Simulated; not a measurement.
# AgBr: under pressure

This session takes AgBr and sets out to find the equilibrium cell, relax to small forces and stress and follow cell and modes under pressure.

Computed with an electronic-structure code (DFT PBE, scalar-relativistic, plane waves, PAW, unless a step's input says otherwise).

2 further runs of the same task are left out: 2 that didn't finish.

**The experiment to reproduce.**

The firmest quantities here are the spin-orbit separations in X-ray photoemission from powders, since a rigid shift of the energy scale leaves them unchanged. The Br 3d separation is about 1.1 eV in a hydrothermal powder with metallic silver at its surface [4] and about 1.2 eV in solvothermal microcrystals made from LiBr with PVP [3]. The latter also give an Ag 3d separation of 6.0 eV [3].

The absolute Br 3d₅/₂ and 3d₃/₂ binding energies differ more: 67.9 and 69.0 eV for the hydrothermal powder [4], against 66.8 and 68.0 eV for the microcrystals, referred to C 1s at 284.6 eV [3]. Charge referencing may account for much of the offset. On the same scale, the microcrystals give Ag 3d₅/₂ at 367.5 eV and 3d₃/₂ at 373.5 eV, assigned to Ag⁺ in AgBr or Ag₂O [3]. The spin-orbit labels printed in [3] are interchanged and are corrected here.

For the optical gap, an absorption edge near 470 nm in precipitated particles converts to 2.64 eV [2], close to the usual indirect gap of about 2.6 eV. Lattice vibrations lower this gap relative to a static-lattice calculation.

Two gap values are more doubtful. Diffuse reflectance of microcrystals made from KBr gives about 2.40 eV [3], which is low for AgBr. A Tauc plot of (Ahν)² for a precipitated powder gives 2.60 eV [1], but that form presumes direct transitions, which in AgBr begin far higher.

Sources

[1] "Hydrothermal and Co-Precipitation Combined with Photo-Reduced Preparation of Ag/AgBr/MgBi2O6 Composites for Visible Light Degradation Toward Organics" (2024, doi:10.3390/nano14231865)
[2] "Magnetically Separable Fe3O4/AgBr Hybrid Materials: Highly Efficient Photocatalytic Activity and Good Stability" (2015, doi:10.1186/s11671-015-0952-x)
[3] "Shape tailoring of AgBr microstructures: effect of the cations of different bromide sources and applied surfactants" (2021, doi:10.1039/d0ra09144h)
[4] "Photocatalytic degradation of 2,4-dichlorophenol using nanomaterials silver halide catalysts" (2024, doi:10.1007/s11356-024-31921-1)

Compared below:

From a printed reference work, data compilation, for a bulk crystal of AgBr at 299.15 K: lattice constant a 5.7745 Å.

The runs below are set against these values where they give the same quantity.

### 1 The structure to begin with

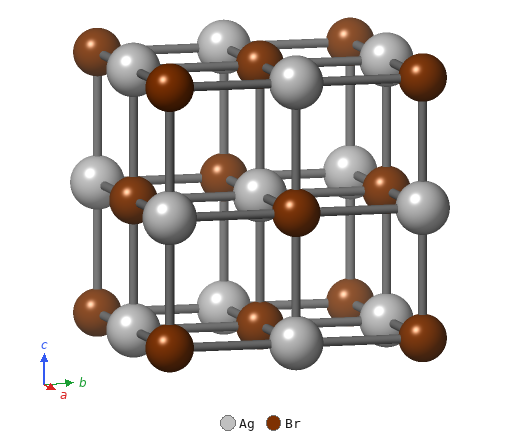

The starting structure, seen slightly off an axis (silver light grey, bromine brown). Atoms on the faces are drawn again on the opposite ones. The cell drawn here is the conventional one.

As a file:

```xyz
2
Lattice="0.0000 2.8861 2.8861 2.8861 0.0000 2.8861 2.8861 2.8861 0.0000" Properties=species:S:1:pos:R:3 pbc="T T T"
Ag    2.8861    2.8861    2.8861
Br    0.0000    0.0000    0.0000
```

Source of the structure: the Crystallography Open Database.

### 2 Probe: one point at the start

Input file input.yaml:

```yaml
crystal:
  lattice:
    - [0.0, 2.88605, 2.88605]
    - [2.88605, 0.0, 2.88605]
    - [2.88605, 2.88605, 0.0]
  atoms:
    - { symbol: Ag, position: [0.5, 0.5, 0.5] }
    - { symbol: Br, position: [0.0, 0.0, 0.0] }
basis:
  ecutwfc: 420
kpoints:
  mp_grid: { grid: [6, 6, 6] }
hamiltonian:
  xc: pbe
scf:
  occupations: { method: gaussian, width: 0.1 }
output:
  forces: true
  stress: true
  eigenvalues: true
```

The run is started by

```console
> dft run input.yaml --threads 1 --pin off --max-ram 1228MiB --backend cpu --events-out ev --progress --plain --runs-dir out
```

The log of the run, cut to the lines that bear on the results:

```text
Warning: RAYON_NUM_THREADS=1 ignored (pool sized by the plan → 1); use --threads N
[...]
Pseudopotentials: kind: paw
Pseudopotential: Ag, paw, valence charge 19, recommended cutoff 420 eV (normal), Ag.paw
Pseudopotential: Br, paw, valence charge 7, recommended cutoff 420 eV (normal), Br.paw
Functional definition: PBE
[...]
Crystal: 2 atoms, lattice volume = 48.077 Å³
Basis set: ecut = 420 eV, 941 PW (Γ), exchange–correlation on 60×60×60 points (8 copies of the dense FFT grid, shifted against one another)
Bands: 17, of which v1, the nominal top of the filled ones, is band 13 counted from 1 (12 counted from 0)
Symmetry: 48 space group operations
Space group: Fm-3m (ITA 225), of the structure as read, at distance tolerance 3.6e-5 Å
[...]
SCF converged after 6 iterations
Free energy (F): -10374.357126 eV
[...]
E sigma→0 (E₀):  -10374.357126 eV
Entropy (-TS):   -0.000000 eV (-0.000 meV/atom)
Fermi energy:    8.284143 eV
[...]
--- Forces (eV/Å), atoms counted from 1 ---
  atom   1  Ag     0.00000000    -0.00000000     0.00000000
  atom   2  Br    -0.00000000    -0.00000000    -0.00000000
[...]
--- Stress (GPa, compression-positive) ---
        1.533139       0.000000       0.000000
       -0.000000       1.533139      -0.000000
        0.000000       0.000000       1.533139
  P = ⅓ Tr σ = 1.5331 GPa (15.331 kbar)
--- Band table (eV; the first three rows and the last of 16) ---
  k-point 0: bands = ["-82.1088", "-45.6394", "-45.6394", "-45.6394", "-7.0448", "5.2024", "5.2024", "5.2029", "5.2029", "5.2029", "6.0566", "6.0566", "6.0566", "8.6071", "17.8589", "17.8589", "17.8589"]
[...]
```

Run time: 1.8 s. Hardware: 1 thread of Intel Xeon Platinum 8259CL at 2.50GHz (Skylake/Cascade Lake), shared host; peak memory 0.36 GiB.

From the probe: pressure 1.5 GPa, largest force 0.00 eV/Å, gap on this mesh 0.68 eV. By this gap the next run takes a mesh of 8×8×8 and a smearing of 0.02 eV.

### 3 Full relaxation

Changes to input.yaml since step 2:

```diff
@@ -11,3 +11,3 @@
 kpoints:
-  mp_grid: { grid: [6, 6, 6] }
+  mp_grid: { grid: [8, 8, 8] }
 hamiltonian:
@@ -15,3 +15,3 @@
 scf:
-  occupations: { method: gaussian, width: 0.1 }
+  occupations: { method: gaussian, width: 0.02 }
 output:
@@ -20 +20,6 @@
   eigenvalues: true
+relax:
+  adjacent_minimum: "off"
+  f_tol: 0.005
+  max_steps: 80
+  cell: { stress_tol: 0.05 }
```

The run is started by

```console
> dft run input.yaml --threads 1 --pin off --max-ram 1228MiB --backend cpu --events-out ev --progress --plain --runs-dir out
```

The log of the run:

```text
Warning: RAYON_NUM_THREADS=1 ignored (pool sized by the plan → 1); use --threads N
Engine: dft, x86_64-unknown-linux-gnu
[... 4 set-up lines as earlier in the session ...]
  parameter kappa = 0.804
  parameter beta = 0.06672455060314922
  exchange = pbe_x(kappa = kappa, mu = beta*pi^2/3)
  correlation = pbe_c(beta = beta)
Crystal: 2 atoms, lattice volume = 48.077 Å³
Basis set: ecut = 420 eV, 941 PW (Γ), exchange–correlation on 60×60×60 points (8 copies of the dense FFT grid, shifted against one another)
Bands: 17, of which v1, the nominal top of the filled ones, is band 13 counted from 1 (12 counted from 0)
[... 2 set-up lines as earlier in the session ...]
k-points: 29 of 512
Non-local potential: Ag, projectors of the file, l = 0: 3, l = 1: 2, l = 2: 2, l = 3: 1
Non-local potential: Br, projectors of the file, l = 0: 2, l = 1: 2, l = 2: 2
PAW form: soft (Blöchl's): semilocal exchange-correlation on the pseudo side does not see the compensation charge
PAW one-centre angular grid: Ag, 590 points (default); XC on 64 Gauss nodes
PAW one-centre angular grid: Br, 110 points (default); XC on 64 Gauss nodes
Initial density: superposition of atomic densities (neutral atoms: chi_scale 0, normalization atom), corrected by the library's trained network
Initial wavefunctions: pseudopotential atomic-orbital guess
Functional: x = pbe(κ = 0.804, μ = 0.2195149727645171), c = pbe(β = 0.06672455060314922)
SCF iter   1: F=—  HF=-10374.356562 eV  |F-HF|=—  |Δ(HF+E_count)|=         —  Δρ=3.49e-4  dr2=3.76e-5  ethr=1.77e-3  ⟨swp⟩=5.1  Hψ=2441  notcnv=0
preconditioner: auto → none  [insulator: Δε(μ)=0.674 eV  Ē_g=10.528 eV  σ=0.020 eV  W_gap=1.00  n_scr=14 (ndim 8)  ℏωp=22.7 eV  f_vac=0.025  D(μ)=0.00/eV (n_scr^D=0)  ε∞_Penn≈5.7]
SCF iter   2: F=—  HF=-10374.358274 eV  |F-HF|=—  |Δ(HF+E_count)|=   1.71e-3  Δρ=2.40e-4  dr2=1.45e-5  ethr=1.45e-7  ⟨swp⟩=4.6  Hψ=1627  notcnv=0
SCF iter   3: F=—  HF=-10374.358296 eV  |F-HF|=—  |Δ(HF+E_count)|=   2.18e-5  Δρ=1.17e-4  dr2=4.65e-6  ethr=5.56e-8  ⟨swp⟩=2.0  Hψ=854  notcnv=0
SCF iter   4: F=—  HF=-10374.358300 eV  |F-HF|=—  |Δ(HF+E_count)|=   3.88e-6  Δρ=3.52e-5  dr2=1.98e-7  ethr=1.79e-8  ⟨swp⟩=2.0  Hψ=721  notcnv=0
iter 5 did not close the SCF: its close was put off for the readings that it lacked (scf_convergence_deferred on its scf_iter line)
SCF iter   5: F=-10374.358301 eV  HF=-10374.358301 eV  |F-HF|=4.75e-9  |Δ(HF+E_count)|=   1.26e-6  Δρ=8.02e-6  dr2=2.62e-8  ethr=7.61e-10  ⟨swp⟩=2.0  Hψ=774  notcnv=0
SCF iter   6: F=-10374.358301 eV  HF=-10374.358301 eV  |F-HF|=1.33e-9  |Δ(HF+E_count)|=   5.96e-9  Δρ=1.99e-6  dr2=1.52e-9  ethr=1.01e-10  ⟨swp⟩=2.0  Hψ=1661  notcnv=0
SCF 1 converged in 6 iterations: F = -10374.358301 eV  dr2 = 1.52e-9
relax step   1: F+E_penalty+E_count = -10374.35830095 eV  Δ(F+E_penalty+E_count) = +0.000e0 eV  max|allowed force component| = 4.641e-29 eV/Å  Δτ_max = 0.0000 Å  P = +1.516 GPa  Ω = 48.077 Å³  (6 SCF iters, dr2 threshold 1.00e-7 eV, accepted)
Crystal: 2 atoms, lattice volume = 50.050 Å³
Initial density: handed on by an earlier stage of this run
Initial wavefunctions: those handed on with the density
iter 1 solved again at ethr=2.44e-6 eV; its pass at ethr=3.10e-3 eV (dr2=6.35e-4 eV) is discarded
SCF iter   1: F=—  HF=-10374.365902 eV  |F-HF|=—  |Δ(HF+E_count)|=         —  Δρ=8.11e-4  dr2=6.16e-4  ethr=2.44e-6  ⟨swp⟩=2.6  Hψ=3390  notcnv=0
preconditioner: auto → none  [insulator: Δε(μ)=0.693 eV  Ē_g=10.343 eV  σ=0.020 eV  W_gap=1.00  n_scr=14 (ndim 8)  ℏωp=22.3 eV  f_vac=0.031  D(μ)=0.00/eV (n_scr^D=0)  ε∞_Penn≈5.6]
SCF iter   2: F=—  HF=-10374.365734 eV  |F-HF|=—  |Δ(HF+E_count)|=   1.68e-4  Δρ=5.83e-4  dr2=1.09e-4  ethr=2.37e-6  ⟨swp⟩=2.0  Hψ=686  notcnv=0
SCF iter   3: F=—  HF=-10374.365706 eV  |F-HF|=—  |Δ(HF+E_count)|=   2.73e-5  Δρ=1.53e-4  dr2=1.57e-5  ethr=4.18e-7  ⟨swp⟩=2.4  Hψ=834  notcnv=0
SCF iter   4: F=—  HF=-10374.365706 eV  |F-HF|=—  |Δ(HF+E_count)|=   6.85e-7  Δρ=9.28e-5  dr2=3.35e-6  ethr=6.02e-8  ⟨swp⟩=2.1  Hψ=708  notcnv=0
SCF iter   5: F=-10374.365706 eV  HF=-10374.365706 eV  |F-HF|=7.61e-8  |Δ(HF+E_count)|=   5.05e-8  Δρ=1.91e-5  dr2=1.48e-7  ethr=7.69e-10  ⟨swp⟩=3.3  Hψ=2142  notcnv=0
SCF 2 converged in 5 iterations: F = -10374.365706 eV  dr2 = 1.48e-7
relax step   2: F+E_penalty+E_count = -10374.36570582 eV  Δ(F+E_penalty+E_count) = -7.405e-3 eV  max|allowed force component| = 2.758e-29 eV/Å  Δτ_max = 0.0000 Å  P = -0.170 GPa  Ω = 50.050 Å³  energy of the carried Pulay correction = -4.428e-4 eV  (5 SCF iters, dr2 threshold 2.00e-7 eV, accepted)
Crystal: 2 atoms, lattice volume = 49.844 Å³
iter 1 solved again at ethr=7.31e-8 eV; its pass at ethr=3.10e-3 eV (dr2=1.90e-5 eV) is discarded
SCF iter   1: F=—  HF=-10374.365873 eV  |F-HF|=—  |Δ(HF+E_count)|=         —  Δρ=7.66e-5  dr2=6.11e-6  ethr=7.31e-8  ⟨swp⟩=2.3  Hψ=2930  notcnv=0
preconditioner: auto → none  [insulator: Δε(μ)=0.688 eV  Ē_g=10.367 eV  σ=0.020 eV  W_gap=1.00  n_scr=14 (ndim 8)  ℏωp=22.3 eV  f_vac=0.028  D(μ)=0.00/eV (n_scr^D=0)  ε∞_Penn≈5.6]
SCF iter   2: F=—  HF=-10374.365869 eV  |F-HF|=—  |Δ(HF+E_count)|=   3.39e-6  Δρ=5.77e-5  dr2=1.05e-6  ethr=2.35e-8  ⟨swp⟩=2.0  Hψ=692  notcnv=0
SCF iter   3: F=—  HF=-10374.365869 eV  |F-HF|=—  |Δ(HF+E_count)|=   2.84e-7  Δρ=1.38e-5  dr2=1.12e-7  ethr=4.02e-9  ⟨swp⟩=2.3  Hψ=838  notcnv=0
SCF iter   4: F=-10374.365869 eV  HF=-10374.365869 eV  |F-HF|=4.86e-9  |Δ(HF+E_count)|=   3.44e-8  Δρ=6.63e-6  dr2=1.31e-8  ethr=2.77e-10  ⟨swp⟩=5.3  Hψ=1939  notcnv=0
SCF 3 converged in 4 iterations: F = -10374.365869 eV  dr2 = 1.31e-8
relax step   3: F+E_penalty+E_count = -10374.36586888 eV  Δ(F+E_penalty+E_count) = -1.631e-4 eV  max|allowed force component| = 1.951e-28 eV/Å  Δτ_max = 0.0000 Å  P = -0.013 GPa  Ω = 49.844 Å³  energy of the carried Pulay correction = -3.980e-4 eV  (4 SCF iters, dr2 threshold 7.20e-8 eV, accepted)
Initial wavefunctions: pseudopotential atomic-orbital guess (no wavefunctions were taken with the density)
iter 1 solved again at ethr=2.18e-8 eV; its pass at ethr=3.10e-3 eV (dr2=5.66e-6 eV) is discarded
SCF iter   1: F=—  HF=-10374.366220 eV  |F-HF|=—  |Δ(HF+E_count)|=         —  Δρ=7.28e-5  dr2=4.91e-7  ethr=2.18e-8  ⟨swp⟩=4.0  Hψ=4168  notcnv=0
preconditioner: auto → none  [insulator: Δε(μ)=0.688 eV  Ē_g=10.366 eV  σ=0.020 eV  W_gap=1.00  n_scr=14 (ndim 8)  ℏωp=22.3 eV  f_vac=0.028  D(μ)=0.00/eV (n_scr^D=0)  ε∞_Penn≈5.6]
SCF iter   2: F=—  HF=-10374.366239 eV  |F-HF|=—  |Δ(HF+E_count)|=   1.86e-5  Δρ=3.20e-5  dr2=1.47e-7  ethr=1.89e-9  ⟨swp⟩=2.0  Hψ=867  notcnv=0
SCF iter   3: F=—  HF=-10374.366239 eV  |F-HF|=—  |Δ(HF+E_count)|=   4.35e-7  Δρ=1.55e-5  dr2=2.64e-8  ethr=5.65e-10  ⟨swp⟩=2.1  Hψ=694  notcnv=0
SCF iter   4: F=—  HF=-10374.366239 eV  |F-HF|=—  |Δ(HF+E_count)|=   1.16e-7  Δρ=2.55e-6  dr2=1.25e-9  ethr=1.01e-10  ⟨swp⟩=2.0  Hψ=870  notcnv=0
SCF iter   5: F=—  HF=-10374.366239 eV  |F-HF|=—  |Δ(HF+E_count)|=   3.00e-9  Δρ=8.94e-7  dr2=7.56e-11  ethr=4.81e-12  ⟨swp⟩=2.2  Hψ=696  notcnv=0
SCF iter   6: F=-10374.366239 eV  HF=-10374.366239 eV  |F-HF|=0.00e0  |Δ(HF+E_count)|=  5.20e-10  Δρ=4.43e-8  dr2=3.73e-13  ethr=1.00e-12  ⟨swp⟩=6.0  Hψ=2287  notcnv=0
SCF 4 converged in 6 iterations: F = -10374.366239 eV  dr2 = 3.73e-13
relax step   4: F+E_penalty+E_count = -10374.36623918 eV  Δ(F+E_penalty+E_count) = -3.703e-4 eV  max|allowed force component| = 2.232e-28 eV/Å  Δτ_max = 0.0000 Å  P = -0.020 GPa  Ω = 49.844 Å³  stress off target by 2.01e-2 GPa  SCF on the basis re-selected at this cell (its energy is not comparable with the rows above)  (6 SCF iters)
basis re-selected at this cell: Δ(F+E_penalty+E_count) = -3.703e-4 eV, ΔP = -0.007 GPa vs the last step (what re-selecting the basis moved, of the pressure what is left beyond the Pulay correction that the steps carried, after the strain that the cell walked since its last selection, with what the two solves' SCF thresholds leave and, on support functions, any second-order correction that the steps lacked; it is no measure of the basis error at this ecutwfc). This SCF's stress stands 2.01e-2 GPa from its target on what of the cell is left free (relax.cell.stress_tol is 5.00e-2 GPa) and its largest allowed force component is 2.23e-28 eV/Å (relax.f_tol is 5.00e-3 eV/Å): within both
SCF converged after 6 iterations
Free energy (F): -10374.366239 eV
Harris-Foulkes:  -10374.366239 eV  (|F-HF|=0.00e0)
Internal energy: -10374.366239 eV  (E = F + TS)
E sigma→0 (E₀):  -10374.366239 eV
Fermi energy:    7.688574 eV
--- Per-component energies (eV) ---
  E_band       = -378.704535
  E_kinetic    = 660.778111
  E_local      = -3402.157444  (includes V_loc(G=0)·N_el)
  E_nonlocal   = 153.923579
  E_hartree    = 1486.227859
  E_xc         = -447.004331
  E_vxc        = -335.310840  (∫ρ·V_xc dr)
  E_paw        = -6152.167258  (= ΣΔE_a)
  E_vpaw       = -428.393991  (= ΣTr[D̂ρ^β])
  E_aug_tail   = 0.000310  (compensation charges beyond the density's cutoff)
  E_ewald      = -2673.967066
  E_smearing   = -0.000000  (= −TS)
  E_closure    = 0.000000  (closes the sum)
  Σ components = -10374.366239   (vs F -10374.366239, Δ=0.00e0)
--- Forces (eV/Å), atoms counted from 1 ---
  atom   1  Ag     0.00000000    -0.00000000     0.00000000
  atom   2  Br    -0.00000000     0.00000000     0.00000000
  max |Σ_I F_I| component: 4.29e-28 eV/Å
--- Stress (GPa, compression-positive) ---
       -0.020102      -0.000000      -0.000000
        0.000000      -0.020102      -0.000000
       -0.000000      -0.000000      -0.020102
  P = ⅓ Tr σ = -0.0201 GPa (-0.201 kbar)
--- Band table (eV; the first three rows and the last of 29) ---
  k-point 0: bands = ["-82.5795", "-46.1100", "-46.1100", "-46.1100", "-7.4089", "4.7586", "4.7586", "4.7595", "4.7595", "4.7595", "5.5958", "5.5958", "5.5958", "8.0322", "17.2809", "17.2809", "17.2809"]
  k-point 1: bands = ["-82.5795", "-46.1102", "-46.1100", "-46.1100", "-7.3566", "4.3982", "4.3982", "4.4499", "4.7971", "4.7971", "5.2470", "6.0169", "6.0169", "8.8416", "15.9594", "16.8823", "16.8823"]
  k-point 2: bands = ["-82.5795", "-46.1106", "-46.1101", "-46.1101", "-7.2253", "3.5279", "3.9236", "3.9236", "4.8902", "4.8902", "5.2023", "6.6495", "6.6495", "10.1669", "14.5012", "15.5951", "15.5951"]
  k-point 28: bands = ["-82.5795", "-46.1109", "-46.1109", "-46.1105", "-6.9709", "3.4714", "3.7406", "3.7406", "5.1143", "5.1191", "5.2255", "5.2255", "5.9549", "11.0576", "14.4769", "15.0096", "15.0096"]
--- Relaxed structure (3 steps of the walk, 3 accepted, 1 SCFs on fresh bases) ---
  F+E_penalty+E_count = -10374.36623918 eV   max|allowed force component| = 2.232e-28 eV/Å   (the final SCF, on the basis selected at the relaxed cell)
  cell:  # Å, volume = 49.8441 Å³
    - [5.48150569476346e-34, 2.920975517387751, 2.920975517387751]
    - [2.920975517387751, 6.850886928604149e-34, 2.920975517387751]
    - [2.920975517387751, 2.920975517387751, 1.6241498354854695e-34]
  atoms:
    - { symbol: Ag, position: [0.49999999999999994, 0.49999999999999994, 0.49999999999999994] }
    - { symbol: Br, position: [-3.1280804608556413e-36, 1.3902579825468725e-36, 2.7805159651797256e-36] }
```

Wall time 8.6 s (1 thread of Intel Xeon Platinum 8259CL at 2.50GHz (Skylake/Cascade Lake), shared host); peak memory 0.39 GiB.

Relaxation path:

| step | E - E(step 1) (eV/cell) | largest force component (eV/Å) | pressure (GPa) | volume (Å³) |
| --- | --- | --- | --- | --- |
| 1 | 0.0000 | 0.0000 | 1.52 | 48.08 |
| 2 | -0.0074 | 0.0000 | -0.17 | 50.05 |
| 3 | -0.0076 | 0.0000 | -0.01 | 49.84 |
| 4 | -0.0079 | 0.0000 | -0.02 | 49.84 |

Step 1 is the start. Step 4 repeats the geometry before it on a plane-wave basis chosen anew for that cell, so its energy need not be comparable with the rows above.

Lengths and angles in the start's conventional setting:

|  | before | after | change |
| --- | --- | --- | --- |
| a (Å) | 5.772 | 5.842 | +1.2 % |
| b (Å) | 5.772 | 5.842 | +1.2 % |
| c (Å) | 5.772 | 5.842 | +1.2 % |
| volume (Å³/atom) | 24.04 | 24.92 | +3.7 % |
| shortest distance (Å) | 2.886 | 2.921 | +1.2 % |
| space group (0.01 Å) | Fm-3m | Fm-3m | same |

The run keeps the 48 symmetry operations of the start, so it could not have lowered the symmetry.

### 4 Relaxing to 0.001 eV/Å

Response functions are second derivatives at a minimum, so forces and stress are first brought close to zero on the mesh and occupations that the response runs use.

Input file input.yaml:

```yaml
crystal:
  lattice:
    - [0.0, 2.9209755174, 2.9209755174]
    - [2.9209755174, 0.0, 2.9209755174]
    - [2.9209755174, 2.9209755174, 0.0]
  atoms:
    - { symbol: Ag, position: [0.5, 0.5, 0.5] }
    - { symbol: Br, position: [0.0, 0.0, 0.0] }
basis:
  ecutwfc: 420
kpoints:
  mp_grid: { grid: [8, 8, 8] }
hamiltonian:
  xc: pbe
scf:
  occupations: { method: fixed }
output:
  forces: true
  stress: true
  eigenvalues: true
relax:
  adjacent_minimum: "off"
  f_tol: 0.001
  max_steps: 60
  cell: { stress_tol: 0.01 }
```

The run is started by

```console
> dft run input.yaml --threads 1 --pin off --max-ram 1228MiB --backend cpu --events-out ev --progress --plain --runs-dir out
```

The log of the run, cut to the lines that bear on the results:

```text
Warning: RAYON_NUM_THREADS=1 ignored (pool sized by the plan → 1); use --threads N
[...]
[... 4 set-up lines as earlier in the session ...]
[...]
Crystal: 2 atoms, lattice volume = 49.844 Å³
[...]
  F+E_penalty+E_count = -10374.36623782 eV   max|allowed force component| = 4.263e-29 eV/Å   (the final SCF, on the basis selected at the relaxed cell)
  cell:  # Å, volume = 49.8170 Å³
    - [-5.095365113857136e-34, 2.9204467494971826, 2.9204467494971826]
    - [2.9204467494971826, -2.5476860164477946e-34, 2.9204467494971826]
    - [2.9204467494971826, 2.9204467494971826, -5.604902317146695e-34]
  atoms:
    - { symbol: Ag, position: [0.5, 0.5, 0.5] }
    - { symbol: Br, position: [-4.2926092102038044e-38, 5.902337664030232e-38, 8.58521842040761e-38] }
```

Run time: 5.6 s. Hardware: 1 thread of Intel Xeon Platinum 8259CL at 2.50GHz (Skylake/Cascade Lake), shared host; peak memory 0.39 GiB.

The steps of the relaxation:

| step | energy from step 1 (eV/cell) | largest force component (eV/Å) | pressure (GPa) | volume (Å³) |
| --- | --- | --- | --- | --- |
| 1 | 0.0000 | 0.0000 | -0.02 | 49.84 |
| 2 | 0.0000 | 0.0000 | 0.00 | 49.82 |
| 3 | 0.0000 | 0.0000 | 0.00 | 49.82 |

Step 1 is the start. Step 3 repeats the geometry before it on a plane-wave basis chosen anew for that cell, so its energy need not be comparable with the rows above.

Lengths and angles in the start's conventional setting:

|  | before | after | change |
| --- | --- | --- | --- |
| a (Å) | 5.842 | 5.841 | 0.0 % |
| b (Å) | 5.842 | 5.841 | 0.0 % |
| c (Å) | 5.842 | 5.841 | 0.0 % |
| volume (Å³/atom) | 24.92 | 24.91 | -0.1 % |
| shortest distance (Å) | 2.921 | 2.920 | 0.0 % |
| space group (0.01 Å) | Fm-3m | Fm-3m | same |

Forces and stress were held to the start's 48 operations: a distortion of lower symmetry was not tested.

(Continued in part 2 of 3.)
